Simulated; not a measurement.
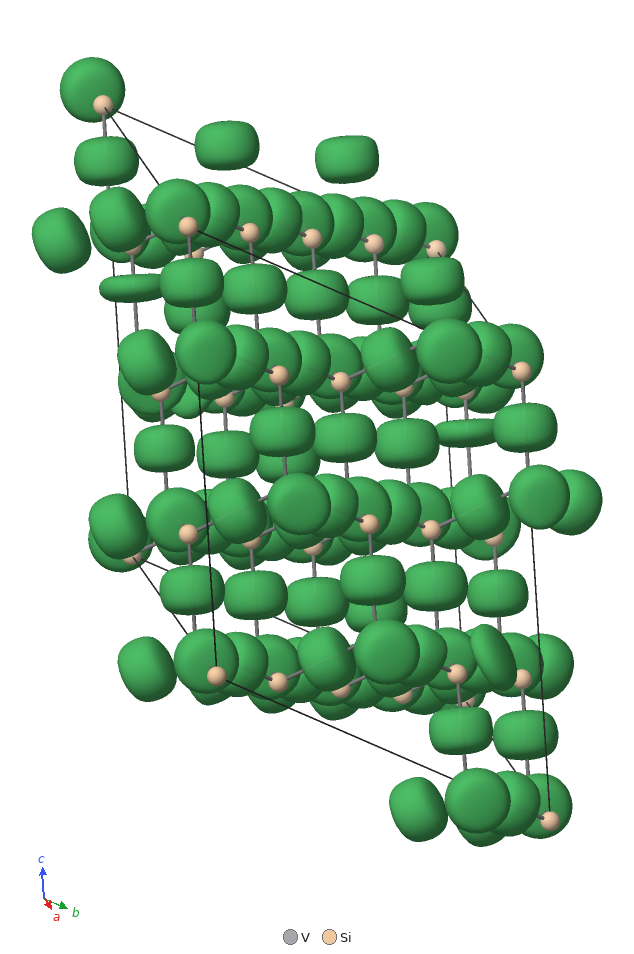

Figure 1: VSi31 (cell with a defect). Isosurface of the electron localisation function at 0.8 (green), seen slightly off an axis. Only the valence region is drawn (cores and ρ < 0.01 e/Å³ removed). Sticks mark near contacts.

Spin-polarised.

Method: DFT PBE, scalar-relativistic, plane waves, PAW.

```
V Si
1.0
     5.47009   -5.47009    5.47009
    -5.47009    5.47009    5.47009
    -5.47009   -5.47009   -5.47009
V Si
1 31
Direct
  0.25000 0.00000 0.50000
  0.50076 0.00000 0.24828
  0.75000 0.00000 0.00000
  0.99828 0.25076 0.50000
  0.25000 0.25076 0.24828
  0.99828 0.00000 0.75076
  0.75000 0.50000 0.50000
  0.50172 0.25172 0.00248
  0.75248 0.25172 0.75172
  0.99924 0.49752 0.24924
  0.50076 0.74828 0.50000
  0.25000 0.50000 0.00000
  0.74752 0.74924 0.24924
  0.50172 0.50248 0.75172
  0.99924 0.74924 0.99752
  0.25000 0.74828 0.75076
  0.25000 0.74932 0.00050
  0.50068 0.75119 0.75068
  0.75050 0.74932 0.50000
  0.99932 0.00000 0.00050
  0.25000 0.00000 0.75678
  0.99322 0.74322 0.24322
  0.74950 0.24881 0.99950
  0.50678 0.00000 0.50000
  0.75050 0.00000 0.24932
  0.00119 0.25068 0.75068
  0.49881 0.49950 0.99950
  0.25000 0.25678 0.50000
  0.74950 0.49950 0.74881
  0.50068 0.25068 0.25119
  0.99932 0.50050 0.50000
  0.25000 0.50050 0.24932
```

> Identify the bonds, lone pairs and shells in this picture.

The ELF exceeds this value in 60 regions between bonded Si–Si atoms and four lobes of the valence shell of Si pointing towards V (polar bonds), counted in one cell of 32 atoms. Regions shared between cells count once.

Values along some short contacts:
Si–Si (2.36 Å): the ELF peaks at about 0.95 between the atoms. V–Si (2.43 Å): the ELF peaks at about 0.95 in the valence shell of Si, 0.9 Å from its nucleus, and is about 0.80 at the midpoint.

> How are the moments arranged in this solution?

A single local moment; site moments V: +0.9 μB in one cell of 32 atoms.

The PBE relaxation behind this (32 atoms in its input) took 31 s of wall time on 8 threads of Arm Neoverse V1, with a peak memory of 1.6 GiB. Launch command: `dft run input.yaml --threads 8 --pin off --max-ram 16384MiB --backend cpu --events-out ev --progress --plain --runs-dir out`. The host was shared, so the time is rough. The program was a development build.
